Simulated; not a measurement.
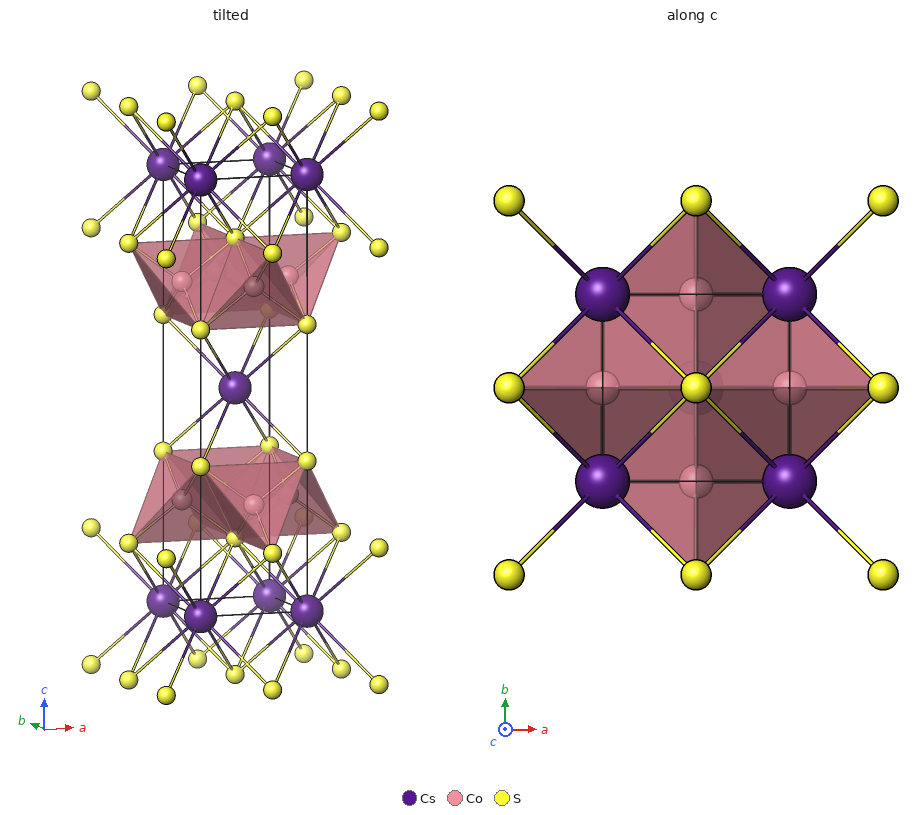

Crystal structure, polyhedral style, seen slightly off an axis and along the c axis. The lines enclose the conventional unit cell; boundary atoms appear with their images. A few atoms beyond the faces are included. Cell: a = 3.77 Å, b = 3.77 Å, c = 14.74 Å, α = 90.00°, β = 90.00°, γ = 90.00°.

The initial geometry was a structure listed in the Materials Project. Earlier steps of the study may have refined or changed the cell and positions. The program was used for an electronic-structure calculation on it.

Describe the arrangement of the atoms.

Answer. The material is CsCo2S2. The lattice is body-centred tetragonal and the space group I4/mmm (No. 139). Content of the cell: 2 Cs, 4 Co, 4 S (Z = 2). The polyhedra are CoS4 tetrahedra; they share corners and edges. Cs is linked to eight S in a distorted cubic arrangement at about 3.5 Å. Each Co has four S in a tetrahedral arrangement at about 2.3 Å. The coordination shell of S holds four Co and four Cs (about 2.3 Å to Co, 3.5 Å to Cs). Some metal-metal contacts may not be counted. With all bonds counted the structure is a three-dimensional framework. Leaving out the bonds to Cs, what remains is CoS layers parallel to (001).

Run with DFT PBE, scalar-relativistic, plane waves, PAW and these settings: a 420 eV plane-wave basis, k-points about 0.17 Å⁻¹ apart, Gaussian smearing of 0.1 eV, collinear spins.

Which atoms carry magnetic moments in this run, and how do they order?

Answer. The state reached is ferromagnetic. Sizes: Co 1.8 μB; net moment 4.1 μB in the run's cell of 5 atoms.

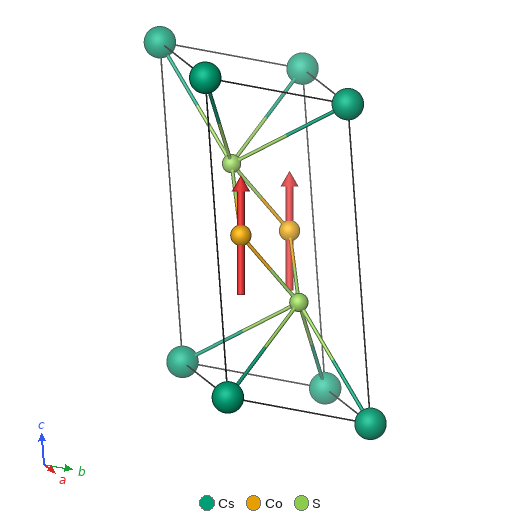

Site moments above 0.25 μB as arrows, small induced ones on non-metal atoms left out (red along the largest or up, blue against, purple across). The run's cell of 5 atoms is drawn in a reduced setting, so axes and origin can differ from the first picture.

Classify it as metallic or gapped, with the value.

Answer. No gap: in this calculation bands cross the Fermi level.

Does the calculation find this structure at rest?

Answer. No. The largest force is 0.76 eV/Å, on S. The pressure is -2.0 GPa, so the cell would contract. The stress isn't hydrostatic: its largest component is 3.3 GPa in size.

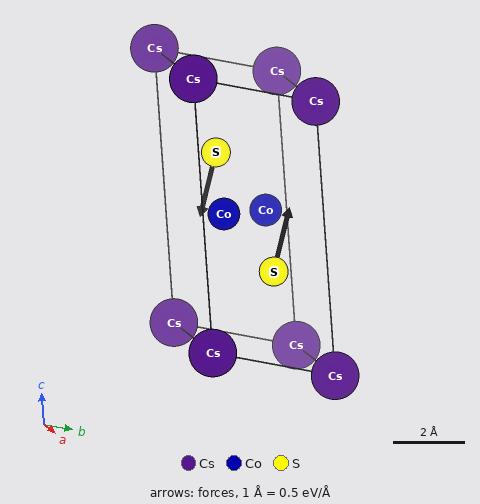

The forces as arrows. The run's cell of 5 atoms is drawn in a reduced setting, so axes and origin can differ from the first picture.

Time and hardware: the PBE single point behind this (5 atoms in its input) needed 3.8 min of wall time on one thread of Arm Neoverse V2, with a peak memory of 1.3 GiB. Launch command: `dft run input.yaml --threads 1 --pin off --max-ram 2560MiB --backend cpu --events-out ev --progress --plain --runs-dir out`. The host was shared, and the program was a development build.
